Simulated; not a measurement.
## Electronic structure of AlP in real space

The calculation's input:

```
crystal:
  lattice:
    - [0.0, 0.0, 6.380724863]
    - [-7.7753500414, -1.0e-10, 0.0]
    - [3.8876750208, -6.7336506592, 0.0]
  atoms:
    - { symbol: Al, position: [4.36914e-05, 0.3333333333, 0.1666666667] }
    - { symbol: Al, position: [4.36914e-05, 0.3333333333, 0.6666666667] }
    - { symbol: Al, position: [4.36914e-05, 0.8333333333, 0.1666666667] }
    - { symbol: Al, position: [4.36914e-05, 0.8333333333, 0.6666666667] }
    - { symbol: Al, position: [0.5000436914, 0.1666666667, 0.3333333333] }
    - { symbol: Al, position: [0.5000436914, 0.1666666667, 0.8333333333] }
    - { symbol: Al, position: [0.5000436914, 0.6666666667, 0.3333333333] }
    - { symbol: Al, position: [0.5000436914, 0.6666666667, 0.8333333333] }
    - { symbol: P, position: [0.3749563086, 0.3333333333, 0.1666666667] }
    - { symbol: P, position: [0.3749563086, 0.3333333333, 0.6666666667] }
    - { symbol: P, position: [0.3749563086, 0.8333333333, 0.1666666667] }
    - { symbol: P, position: [0.3749563086, 0.8333333333, 0.6666666667] }
    - { symbol: P, position: [0.8749563086, 0.1666666667, 0.3333333333] }
    - { symbol: P, position: [0.8749563086, 0.1666666667, 0.8333333333] }
    - { symbol: P, position: [0.8749563086, 0.6666666667, 0.3333333333] }
    - { symbol: P, position: [0.8749563086, 0.6666666667, 0.8333333333] }
basis:
  ecutwfc: 420
  xc_grid: 2
kpoints:
  mp_grid: { grid: [3, 3, 3], shift: [0.0, 0.0, 0.0] }
hamiltonian:
  xc: pbe
scf:
  occupations: { method: gaussian, width: 0.01 }
output:
  forces: true
  stress: true
  eigenvalues: true
  write_density: true
  write_potential: true
  elf: true
  volumetric_format: npy
```

Launched as:

```sh
dft run input.yaml --threads 4 --pin off --max-ram 8192MiB --backend cpu --events-out ev --progress --plain --runs-dir out
```

Space group P6₃mc; a cell that goes back to a database of computed crystals (as listed there, or changed since), not necessarily the ambient phase.

Level of theory: DFT PBE, scalar-relativistic, plane waves, PAW.

In a PAW calculation such maps are meaningful between the atoms, not at the nuclei.

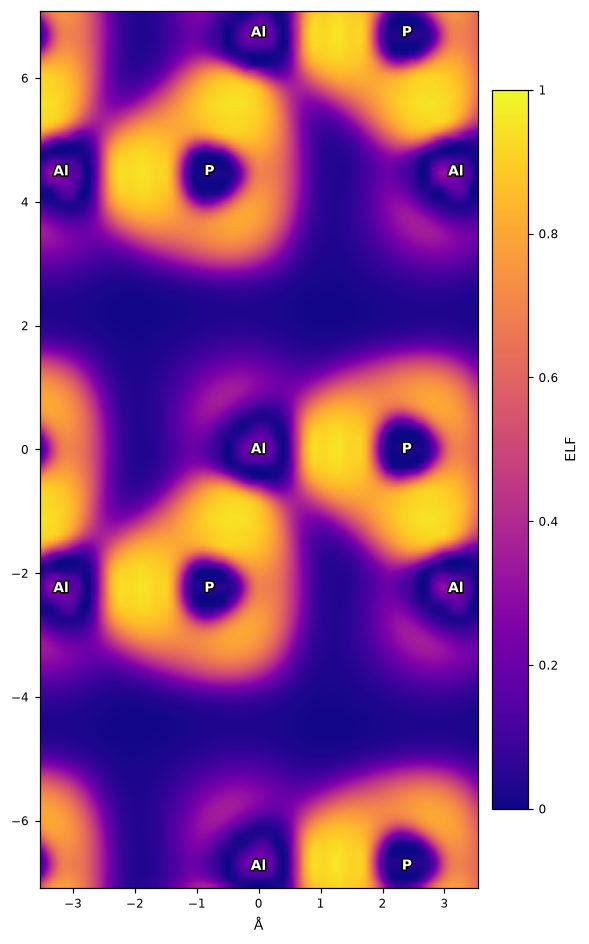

Figure 1. ELF on the (011) plane of the calculation cell.

Q: What does the map show?

A: The section cuts through Al and P sites. Al–P (2.38 Å): the ELF peaks at about 0.95 between the atoms: localised, covalent bonding.

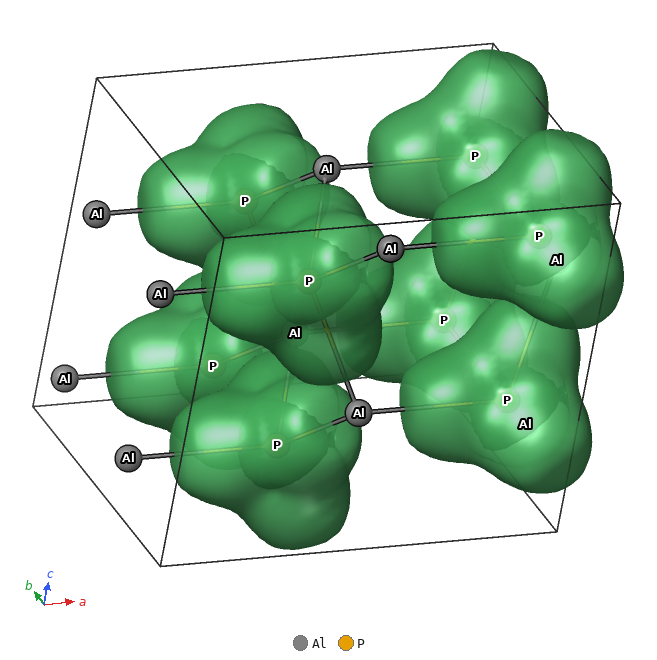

Figure 2. Isosurface of the ELF at 0.7 (green), seen slightly off an axis. Core shells and regions of very low density are left out. Sticks mark near contacts.

Q: What do the ELF domains correspond to?

A: The surface consists of eight regions on P in which the atom's valence shell and bonds are merged, counted in one cell of 16 atoms. Any copies at cell faces, edges or corners count once.

Q: Does the calculation make it a metal, or give it a gap?

A: It is gapped, with a Kohn–Sham gap of 2.0 eV at the computed k-points, an upper bound to the gap of this method.

A run of the PBE single point behind this (16 atoms in its input) took 3.9 s of wall time on 4 threads of Arm Neoverse V1, with a peak memory of 0.64 GiB. The host was shared, so the time is rough. The program was a development build.
